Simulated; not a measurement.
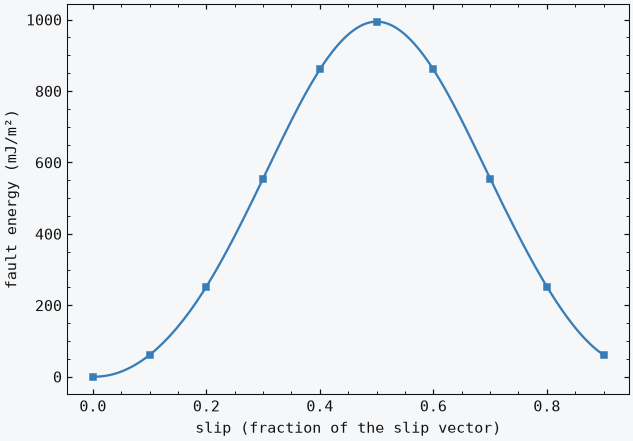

The picture above shows the fault energy against slip for ZnS, space group P6_3mc (No. 186).

The given structure:
```yaml
crystal:
  lattice:
    - [-3.80874, 0.00000, 0.00000]
    - [-1.90437, -3.29846, 0.00000]
    - [0.00000, 0.00000, 12.46647]
  atoms:
    - { symbol: Zn, position: [0.00000, 0.00000, 0.65626] }
    - { symbol: Zn, position: [0.00000, 0.00000, 0.15626] }
    - { symbol: Zn, position: [0.33333, 0.33333, 0.90622] }
    - { symbol: Zn, position: [0.66667, 0.66667, 0.40622] }
    - { symbol: S, position: [0.00000, 0.00000, 0.84339] }
    - { symbol: S, position: [0.00000, 0.00000, 0.34339] }
    - { symbol: S, position: [0.33333, 0.33333, 0.09373] }
    - { symbol: S, position: [0.66667, 0.66667, 0.59373] }
```

Method: rigid slide of a crystal across a plane by tilting cell vector c, one fault a cell, unrelaxed, by plane-wave density functional theory with PAW datasets, free energies less that of the undisturbed cell; scalar-relativistic. Level: r2SCAN, no spin polarisation.

```csv
setting,value
wave cutoff,500 eV
k mesh,7×7×2
occupations,Gaussian
smearing width,0.05 eV
k shift,"(0, 0, 0) (mesh steps)"
start,relaxed
height of the cut,0 (fraction of cell vector c)
slip vector,"(1, 0) (multiples of cell vectors a and b)"
```

The points at slip 0.6, 0.7, 0.8 and 0.9 follow from computed ones by symmetry.

From this curve and the settings, what does the calculation give for the shear traction and gap on the k mesh at the same points?

The shear traction goes from 0.00 GPa at slip 0.0 to −3.26 GPa at 0.9, not monotonically, with a high of 8.68 GPa at 0.3 and a low of −8.68 GPa at 0.7. The gap on the k mesh stays open and runs from 2.741 eV at slip 0.0 to 2.666 eV at 0.9, with its least value, 2.006 eV, at 0.5.

```json
{"slip (fraction of the slip vector)": "0.0", "shear traction (GPa)": "0.00", "gap on the k mesh (eV)": "2.741"}
{"slip (fraction of the slip vector)": "0.1", "shear traction (GPa)": "3.26", "gap on the k mesh (eV)": "2.666"}
{"slip (fraction of the slip vector)": "0.2", "shear traction (GPa)": "6.73", "gap on the k mesh (eV)": "2.524"}
{"slip (fraction of the slip vector)": "0.3", "shear traction (GPa)": "8.68", "gap on the k mesh (eV)": "2.322"}
{"slip (fraction of the slip vector)": "0.4", "shear traction (GPa)": "6.53", "gap on the k mesh (eV)": "2.106"}
{"slip (fraction of the slip vector)": "0.5", "shear traction (GPa)": "0.00", "gap on the k mesh (eV)": "2.006"}
{"slip (fraction of the slip vector)": "0.6", "shear traction (GPa)": "-6.53", "gap on the k mesh (eV)": "2.106"}
{"slip (fraction of the slip vector)": "0.7", "shear traction (GPa)": "-8.68", "gap on the k mesh (eV)": "2.322"}
{"slip (fraction of the slip vector)": "0.8", "shear traction (GPa)": "-6.73", "gap on the k mesh (eV)": "2.524"}
{"slip (fraction of the slip vector)": "0.9", "shear traction (GPa)": "-3.26", "gap on the k mesh (eV)": "2.666"}
```

Caveats: odd k mesh can miss points on the zone edge.

Cost: 6 of the runs behind this (r2SCAN single point; inputs of 8 atoms) took 13 to 44 s of wall time each (median 34 s), on 2 threads of Arm Neoverse V2. Launch command: `dft run input.yaml --threads 2 --pin off --max-ram 5120MiB --backend cpu --events-out ev --progress --plain --runs-dir out`. The hosts were shared, so the times are rough. The program was a development build.
